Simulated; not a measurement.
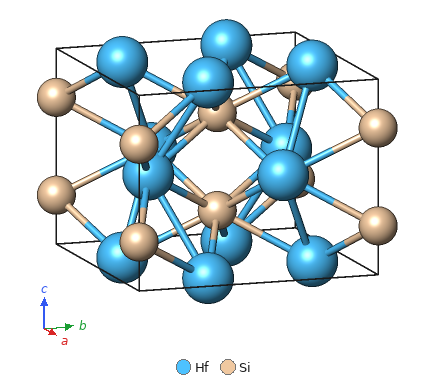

View slightly off an axis, drawn as a ball-and-stick model. The parallelepiped is the conventional unit cell.

Hf₂Si, space group I4/mcm (No. 140), a = 6.584 Å, b = 6.584 Å, c = 5.193 Å, α = 90.00°, β = 90.00°, γ = 90.00°. The model was built from a structure listed in the Materials Project. Earlier steps of the study may have refined or changed the cell and positions. The program was used for an electronic-structure calculation on it.

This one geometry was computed with an electronic-structure code (DFT, plane waves, PAW) at three levels of theory: r2SCAN, PBE and PBE with spin-orbit coupling.

> Which level gives the highest pressure at this volume, and what does that say about its equilibrium volume?

Highest: PBE (0.0 GPa) and PBE with spin-orbit coupling (-0.3 GPa), which points to the largest equilibrium volume. Lowest, with the smallest volume: r2SCAN (-1.8 GPa). Levels within 0.5 GPa of each other can't be told apart.

> How does the band gap change with the level of theory?

All levels give a metal.

> Collect the results in a table.

| level | cutoff (eV) | k-mesh of the run's cell | gap (eV) | pressure (GPa) |
| --- | --- | --- | --- | --- |
| r2SCAN | 500 | 10×10×10 | metal | -1.8 |
| PBE | 420 | 10×10×10 | metal | 0.0 |
| PBE with spin-orbit coupling | 420 | 10×10×10 | metal | -0.3 |

Gaps are taken on the k-mesh, the band path or extra points of each run.

Wall times with 6 atoms in the input: PBE single point, 60 s; r2SCAN single point, 1.7 min; PBE single point with spin-orbit coupling, 4.1 min. They ran on one thread of AMD EPYC 9R45 (Zen 5). Launch command: `dft run input.yaml --threads 1 --pin off --max-ram 2560MiB --backend cpu --events-out ev --progress --plain --runs-dir out`. This isn't a like-for-like benchmark. The hosts were shared with other jobs. The program was a development build.
